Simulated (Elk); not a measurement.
# Energy of CsBr along an even scaling of the cell

System: CsBr (Pm-3m, 2 atoms in the cell).
Method: Kohn-Sham DFT of a periodic cell, PBEsol, APW+lo converged, no spin polarisation (Elk 11.2.3 (patched build)).

The 7 runs differ only in the geometry, by an even scaling of the cell at fixed fractional positions. The structure derives from a Materials Project entry.

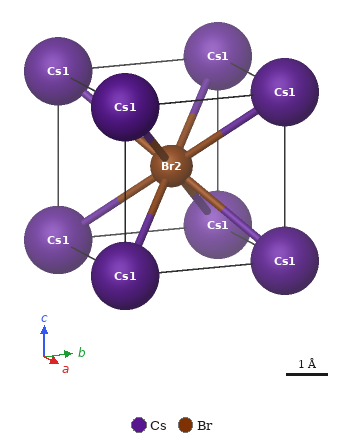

Figure 1. The structure of run 4 (ball-and-stick view of the cell of the calculation, seen slightly off an axis; atoms are numbered from 1 in the order of the input). An atom can appear more than once, as a periodic image.

### Input of run 4
```
tasks
  0

xctype
  22

rgkmax
  10.0

gmaxvr
  20.0

lmaxapw
  10

lmaxo
  8

nrmtscf
  1.5

nxlo
  2

lorbcnd
  .true.

nempty
  8

epspot
  1e-06

epsengy
  1e-05

maxscl
  120

stype
  3

swidth
  0.001837466

tforce
  .true.

sppath
  './'

avec
  8.17424131440 0.00000000000 0.00000000000
  0.00000000000 8.17424131440 0.00000000000
  0.00000000000 0.00000000000 8.17424131440

atoms
  2
  'Cs.in'
  1
  0.0000000000 0.0000000000 0.0000000000   0.000 0.000 0.000
  'Br.in'
  1
  0.5000000000 0.5000000000 0.5000000000   0.000 0.000 0.000

ngridk
  6 6 6
```

Command:
```bash
OMP_NUM_THREADS=2 elk
```

Run 6 differs from it as follows:
```diff
-  8.17424131440 0.00000000000 0.00000000000
-  0.00000000000 8.17424131440 0.00000000000
-  0.00000000000 0.00000000000 8.17424131440
+  8.28180945684 0.00000000000 0.00000000000
+  0.00000000000 8.28180945684 0.00000000000
+  0.00000000000 0.00000000000 8.28180945684
```

### Results, with one run withheld

| run | volume per atom (Å³) | free energy per atom, from the lowest run given (meV) | gap on the mesh (eV) |
| --- | --- | --- | --- |
| 1 | 38.040 | 0.00 | 4.46 |
| 2 | 38.850 | 0.53 | 4.38 |
| 3 | 39.659 | 2.60 | 4.31 |
| 4 | 40.468 | 5.99 | 4.24 |
| 5 | 41.278 | 10.54 | 4.16 |
| 6 | 42.087 | ? | ? |
| 7 | 42.896 | 22.51 | 4.03 |

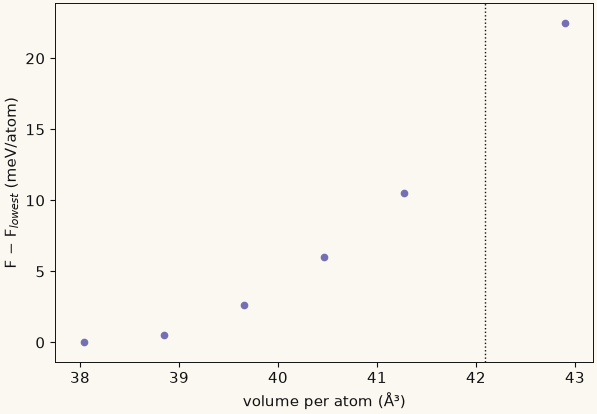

Figure 2. Free energy per atom of the runs given; the dotted line marks run 6.

What should run 6 give?

A cubic polynomial in V^(−2/3) (the Birch–Murnaghan form), fitted to the 6 runs given, misses them by under 0.01 meV per atom. With x = V^(−2/3) − 0.08529 Å⁻², it reads F = 4.4954 − 3077.4 x + 5.0953e+05 x² + 4.7616e+06 x³ (meV per atom). At run 6 it gives 16.09 meV per atom, and the run itself gives 16.10. The fit has its minimum at 38.182 Å³ per atom, where V d²F/dV² gives 16 GPa: the bulk modulus at this level, since symmetry fixes the shape and the positions. The gap on the mesh goes, without turning, from 4.46 eV in run 1 to 4.03 eV in run 7; run 6 has 4.10 eV. These are gaps of this functional on this mesh, which can miss the band edges; they aren't the measured gap.

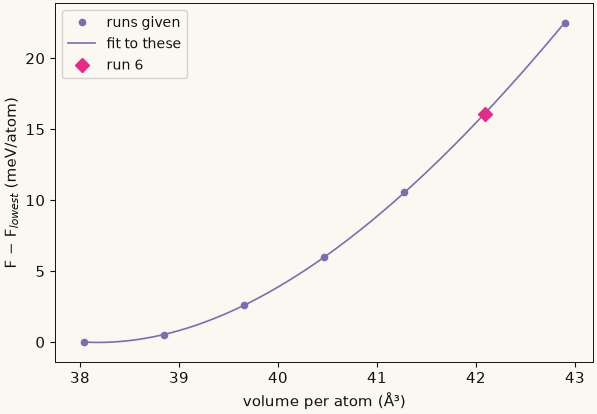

Figure 3. The fit and the withheld run.

### End of the output (run 6)
```
[...]

Charges :
 core                        :    54.00000000
 valence                     :    36.00000000
 interstitial                :    3.504427038
 muffin-tins (core leakage)
  species : 1 (Cs)
   atom 1                    :    53.00938361     (  0.1159874176E-04)
  species : 2 (Br)
   atom 1                    :    33.48618935     (  0.2211653921E-04)
 total in muffin-tins        :    86.49557296
 total calculated charge     :    89.99997312
 total charge                :    90.00000000
 error                       :   0.2687849211E-04

┌──────────────────────────────┐
│ Self-consistent loop stopped │
└──────────────────────────────┘

Wrote STATE.OUT

Warning : forces can be off the total's slope at a low rgkmax or by a GGA

Forces :
 species :    1 (Cs)
  atom :    1
   Hellmann-Feynman          :     0.00000000    0.00000000    0.00000000
   IBS                       :    -0.00000000    0.00000000    0.00000000
   total force               :     0.00000000    0.00000000    0.00000000
   total magnitude           :     0.00000000
 species :    2 (Br)
  atom :    1
   Hellmann-Feynman          :     0.00000000    0.00000000    0.00000000
   IBS                       :    -0.00000000   -0.00000000    0.00000000
   total force               :    -0.00000000   -0.00000000    0.00000000
   total magnitude           :     0.00000000
```

The program warns: forces can be off the total's slope: 2 to 8 per cent in diamond at rgkmax 7 and under, 4e-4 Ha/bohr in iron by PBE: check them with a larger rgkmax.

Timing: 7 timed runs behind this (PBEsol equation of state; inputs of 2 atoms) took 58 to 66 s of wall time each (median 61 s), on 2 threads of Arm Neoverse V1. The hosts were shared with other jobs.
